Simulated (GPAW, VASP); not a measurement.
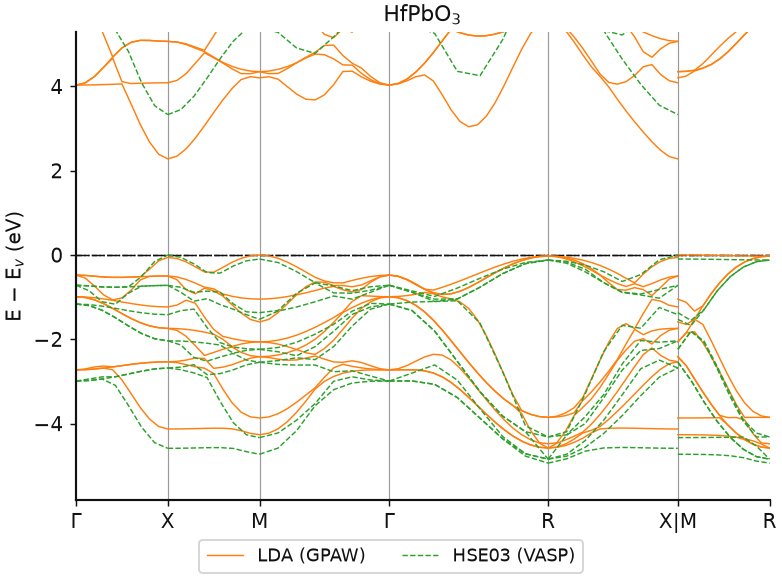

Band structures of cubic perovskite-type HfPbO₃, space group Pm-3m (No. 221), 5 atoms in the cell (cubic a = 4.155 Å), by two methods on the same cell. Each is counted from its own valence-band top.

> What changes from one method to the other?

LDA (GPAW) gives a gap of 2.28 eV along the path and HSE03 (VASP) gives a gap of 3.33 eV along the path.

Settings. LDA (GPAW): the program's PAW data sets (release 1.2.1) made for this functional, no spin polarisation, no spin-orbit coupling, 5×5×5 k mesh, 800 eV cutoff, Fermi-Dirac smearing of 0.05 eV (GPAW). HSE03 (VASP): VASP PAW PBE potentials, release 64 (Pb_d, Hf_pv, O), no spin polarisation, no spin-orbit coupling, 4×4×4 k mesh, 520 eV cutoff, Gaussian smearing of 0.02 eV (VASP 6.6.1).

The two runs differ in program as well. The cell is at −9 GPa in LDA (GPAW) and −5 GPa in HSE03 (VASP). Spin-orbit coupling is left out, which matters for Pb and Hf. HfPbO3 is cubic only at high temperature; at room temperature it is distorted. HSE03 (VASP): the PAW data sets were made with another functional. HSE03 (VASP): the k mesh is thin for exact exchange.

Wall times: LDA band structure in GPAW, 3.4 min on one thread of Arm Neoverse V1. The hosts were shared, so the times are rough.
